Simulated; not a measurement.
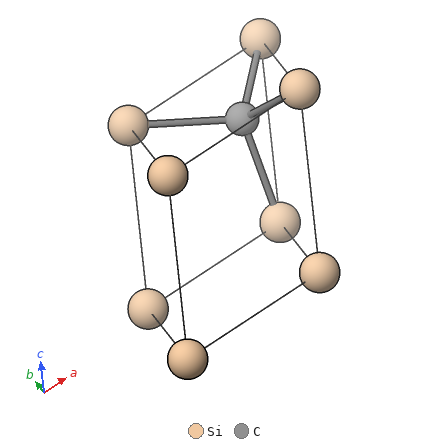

System: SiC, space group F-43m (No. 216). The picture shows the cell.

The given structure:
```xyz
2
Lattice="0.0000 2.1740 2.1740 2.1740 0.0000 2.1740 2.1740 2.1740 0.0000" Properties=species:S:1:pos:R:3 pbc="T T T"
Si    0.0000    0.0000    0.0000
C     3.2610    3.2610    3.2610
```

Calculation: one atom of a crystal moved over a plane, all else fixed, by plane-wave density functional theory with PAW datasets, free energies less that of the undisturbed cell. Level: r2SCAN, no spin polarisation.

```
       setting                                        value
   wave cutoff                                       500 eV
        k mesh                                     12×12×12
   occupations                                     Gaussian
smearing width                                      0.05 eV
       k shift                       (0, 0, 0) (mesh steps)
         start                                     as given
    moved atom                                            1
   direction 1  (0.7071, 0.7071, 0) (Cartesian unit vector)
   direction 2            (0, 0, 1) (Cartesian unit vector)
```

What does the calculation give for the map of the energy change over displacement d2 and displacement d1? The grid: displacement d2 −0.6, −0.3, 0, 0.3, 0.6 Å; displacement d1 −0.6, −0.3, 0, 0.3, 0.6 Å.

At the origin the energy is lower than all eight neighbouring grid points, so a minimum lies at or close to the given structure. The energy change is least, 0.0 eV/cell, at displacement d2 of 0 Å and displacement d1 of 0 Å, and largest, 25.0 eV/cell, at displacement d2 of −0.6 Å and displacement d1 of −0.6 Å (and at equivalent points).

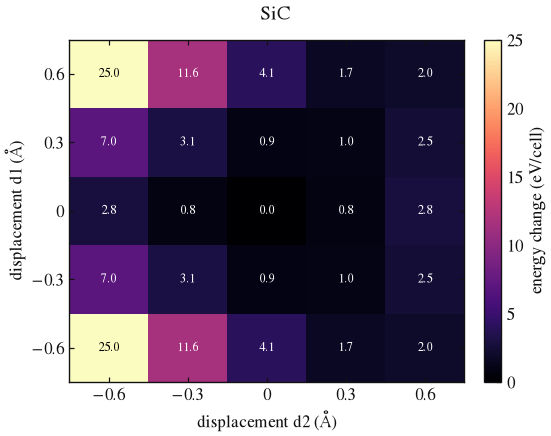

Caveats: atoms far too close at some points of the scan; gap closes along the scan on a mesh chosen for the insulator; reference crystal is not relaxed.

Time and hardware: 13 of the runs behind this (r2SCAN single point; inputs of 2 atoms) needed 1.6 to 19 s of wall time each (median 14 s), on one thread of Intel Xeon 6975P-C (Granite Rapids) or Intel Xeon at 2.7 GHz. Launch command: `dft run input.yaml --threads 1 --pin off --max-ram 2560MiB --backend cpu --events-out ev --progress --plain --runs-dir out`. The hosts were shared, so the times are rough. The program was a development build.
